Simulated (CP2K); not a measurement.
**A series of single points on LiH**

System: LiH (Fm-3m, 2 atoms in the cell).
Method: Kohn-Sham DFT of a periodic cell, PBE, GTH-PBE with UZH-TZVP basis, no spin polarisation (CP2K 2026.2).

The 6 runs differ only in the geometry, by an even scaling of the cell at fixed fractional positions. The structure derives from an entry of the Crystallography Open Database.

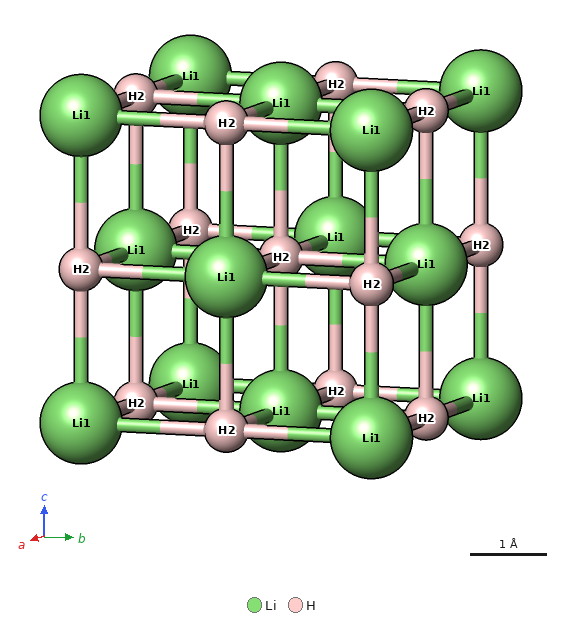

Figure 1. The structure of run 4 (ball-and-stick view of the cell 4 times as large as that of the calculation, set on its symmetry axes, seen slightly off an axis; atoms are numbered from 1 in the order of the input).

### Input of run 4
```
&GLOBAL
  PROJECT lih_eos
  RUN_TYPE ENERGY_FORCE
  PRINT_LEVEL LOW
&END GLOBAL
&FORCE_EVAL
  METHOD QS
  STRESS_TENSOR ANALYTICAL
  &DFT
    BASIS_SET_FILE_NAME BASIS_MOLOPT_UZH
    POTENTIAL_FILE_NAME POTENTIAL_UZH
    WFN_RESTART_FILE_NAME previous-RESTART.kp
    &MGRID
      CUTOFF 550
      REL_CUTOFF 60
      NGRIDS 5
    &END MGRID
    &QS
      METHOD GPW
      EPS_DEFAULT 1.0E-10
    &END QS
    &KPOINTS
      SCHEME MONKHORST-PACK 11 11 11
      GAMMA_CENTERED T
      SYMMETRY T
      SYMMETRY_BACKEND SPGLIB
    &END KPOINTS
    &SCF
      SCF_GUESS RESTART
      EPS_SCF 1.0E-6
      MAX_SCF 100
      ADDED_MOS 10
      CHOLESKY OFF
      EPS_EIGVAL 1.0E-7
      &DIAGONALIZATION ON
        ALGORITHM STANDARD
      &END DIAGONALIZATION
      &MIXING ON
        METHOD BROYDEN_MIXING
        ALPHA 0.4
        BETA 1.5
        NBUFFER 8
      &END MIXING
      &SMEAR ON
        METHOD FERMI_DIRAC
        ELECTRONIC_TEMPERATURE [K] 580.226
      &END SMEAR
    &END SCF
    &XC
      &XC_FUNCTIONAL
        &GGA_X_PBE
        &END GGA_X_PBE
        &GGA_C_PBE
        &END GGA_C_PBE
      &END XC_FUNCTIONAL
    &END XC
    &PRINT
      &KPOINTS ON
      &END KPOINTS
      &MULLIKEN ON
      &END MULLIKEN
      &MO ON
        ENERGIES T
        OCCUPATION_NUMBERS T
        &EACH
          QS_SCF 0
        &END EACH
        ADD_LAST NUMERIC
      &END MO
    &END PRINT
  &END DFT
  &SUBSYS
    &CELL
      A 2.8994755223 0.0000000000 0.0000000000
      B 1.4497377612 2.5110194599 0.0000000000
      C 1.4497377612 0.8370064866 2.3674118504
      PERIODIC XYZ
    &END CELL
    &COORD
      SCALED
      Li  0.0000000000 0.0000000000 0.0000000000
      H   0.5000000000 0.5000000000 0.5000000000
    &END COORD
    &KIND Li
      BASIS_SET TZVP-MOLOPT-PBE-GTH-q3
      POTENTIAL GTH-PBE-q3
    &END KIND
    &KIND H
      BASIS_SET TZVP-MOLOPT-PBE-GTH-q1
      POTENTIAL GTH-PBE-q1
    &END KIND
    &PRINT
      &ATOMIC_COORDINATES ON
      &END ATOMIC_COORDINATES
      &CELL ON
      &END CELL
    &END PRINT
  &END SUBSYS
  &PRINT
    &FORCES ON
    &END FORCES
    &STRESS_TENSOR ON
    &END STRESS_TENSOR
  &END PRINT
&END FORCE_EVAL
```

Command:
```bash
OMP_NUM_THREADS=1 cp2k.psmp -i lih_eos.inp -o lih_eos.out
```

Run 5 differs from it as follows:
```diff
-      A 2.8994755223 0.0000000000 0.0000000000
-      B 1.4497377612 2.5110194599 0.0000000000
-      C 1.4497377612 0.8370064866 2.3674118504
+      A 2.9183038130 0.0000000000 0.0000000000
+      B 1.4591519065 2.5273252380 0.0000000000
+      C 1.4591519065 0.8424417460 2.3827850854
```

### Results, with one run withheld

```csv
run,volume per atom (Å³),"free energy per atom, from the lowest run given (meV)",pressure (GPa),gap on the mesh (eV)
1,7.942,0.21,0.60,3.36
2,8.111,0.00,−0.18,3.37
3,8.280,0.56,−0.88,3.38
4,8.618,3.77,−2.12,3.40
5,8.787,?,?,?
6,8.956,9.37,−3.16,3.41
```

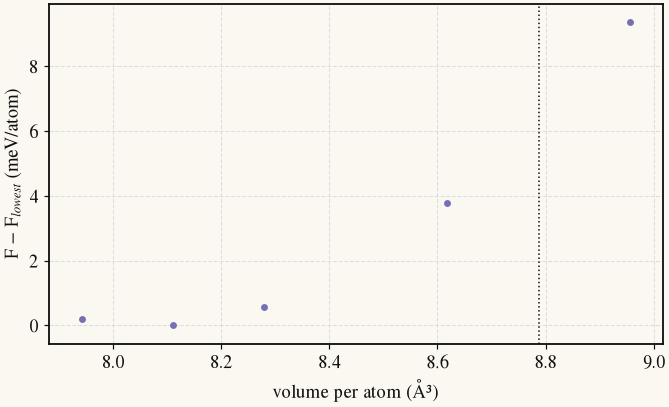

Figure 2. Free energy per atom of the runs given; the dotted line marks run 5.

What should run 5 give?

A cubic polynomial in V^(−2/3) (the Birch–Murnaghan form), fitted to the 5 runs given, misses them by under 0.01 meV per atom. With x = V^(−2/3) − 0.24261 Å⁻², it reads F = 1.1447 − 396.45 x + 33905 x² − 52066 x³ (meV per atom). At run 5 it gives 6.30 meV per atom, and the run itself gives 6.30. The slope of the fit gives a pressure −dF/dV of −2.66 GPa there, and the run prints −2.66 GPa. The fit has its minimum at 8.071 Å³ per atom, where V d²F/dV² gives 35.9 GPa: the bulk modulus at this level, since symmetry fixes the shape and the positions. The gap on the mesh goes, without turning, from 3.36 eV in run 1 to 3.41 eV in run 6; run 5 has 3.40 eV. These are gaps of this functional on this mesh, which can miss the band edges; they aren't the measured gap.

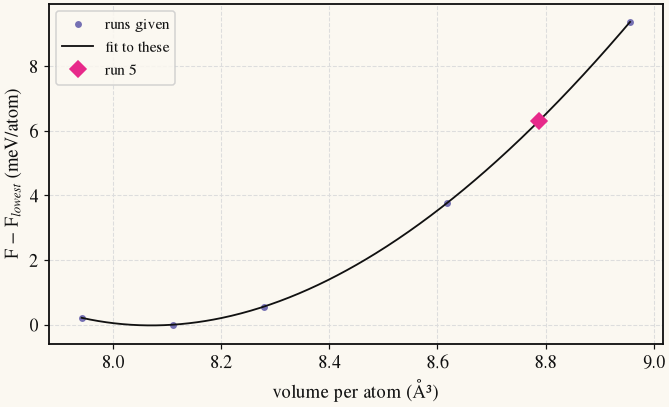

Figure 3. The fit and the withheld run.

### Some lines of the output (run 5)
```
[...]
 MO| Band gap:            0.275819 a.u.          7.505425 eV
 MO| Band gap:            0.292722 a.u.          7.965382 eV
 MO| Band gap:            0.305713 a.u.          8.318864 eV
 MO| Band gap:            0.285848 a.u.          7.778321 eV
 MO| Band gap:            0.217833 a.u.          5.927537 eV
 MO| Band gap:            0.147082 a.u.          4.002311 eV
 MO| Band gap:            0.125076 a.u.          3.403485 eV
 MO| Band gap:            0.167261 a.u.          4.551402 eV
 MO| Band gap:            0.224184 a.u.          6.100365 eV
 MO| Band gap:            0.247934 a.u.          6.746622 eV
 MO| Band gap:            0.260964 a.u.          7.101198 eV
 MO| Band gap:            0.322103 a.u.          8.764875 eV
 MO| Band gap:            0.349650 a.u.          9.514473 eV
 MO| Band gap:            0.352288 a.u.          9.586233 eV
```

Time and hardware: 6 timed runs behind this (PBE single point; inputs of 2 atoms) took 54 to 62 s of wall time each (median 58 s), on one thread of Arm Neoverse N1. The hosts were shared with other jobs.
